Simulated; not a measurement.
System: Mg.

Computed with an electronic-structure code: structures of one element relaxed from several starts, energies per atom over the lowest found; plane waves with PAW datasets, scalar-relativistic, 0 K, zero pressure, differences under 4 meV/atom not resolved, mostly without spin and no moment found where it was tried; k meshes differ from cell to cell, which blurs steps of a few meV. Level: PBE.

- wave cutoff: 420 eV

The lowest cell of each common structure type is shown, the nine lowest types at most, among those that were run; symmetric cells are held by their symmetry and may be saddle points.

Describe the result: the energies of relaxed structures above the lowest found. The cases: bcc; fcc; dhcp; omega; A15; beta-tin; 9R (Sm type); simple hexagonal; hcp.

Hcp and 9R (Sm type) lie lowest, within the 4 meV/atom that isn't resolved; among the types shown, next come dhcp and fcc, from 5.7 meV/atom up. In rising order: hcp (0.0) and 9R (Sm type) (2.8), within 4 of each other; dhcp (5.7) and fcc (8.4), within 4 of each other; bcc (27.8); A15 (44.0); omega (58.3); simple hexagonal (228.5); beta-tin (268.8), in meV/atom.

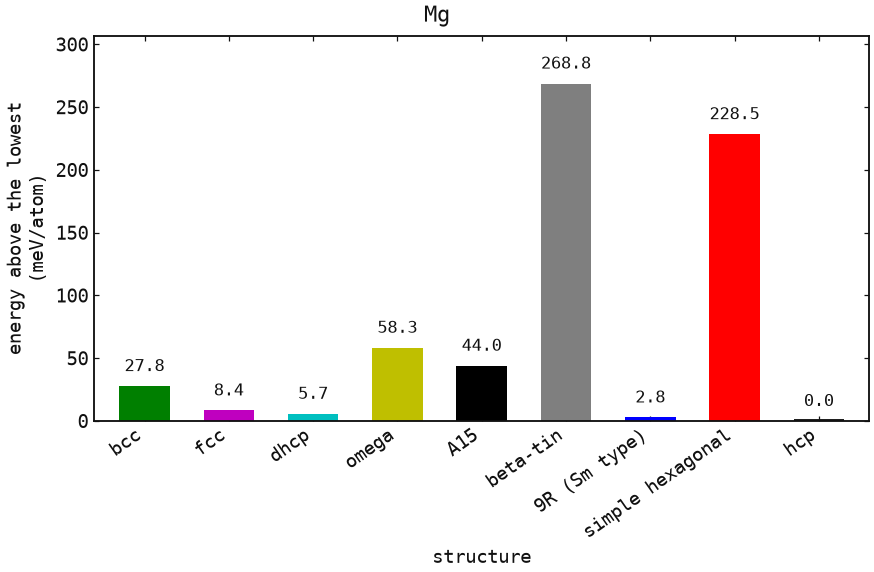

Limits of the calculation: lowest is a tie; the lowest cell of this level need not be the phase observed; 8 cells of other types, from 14 meV/atom up, lie in this range and aren't shown.

Time and hardware: 23 timed runs behind this (PBE cell relaxation) took 2.9 s to 13 min of wall time each (median 25 s), on 1 to 4 threads of Arm Neoverse V1 or Arm Neoverse V2 (where recorded). Some hosts were shared with other jobs. The program was a development build.
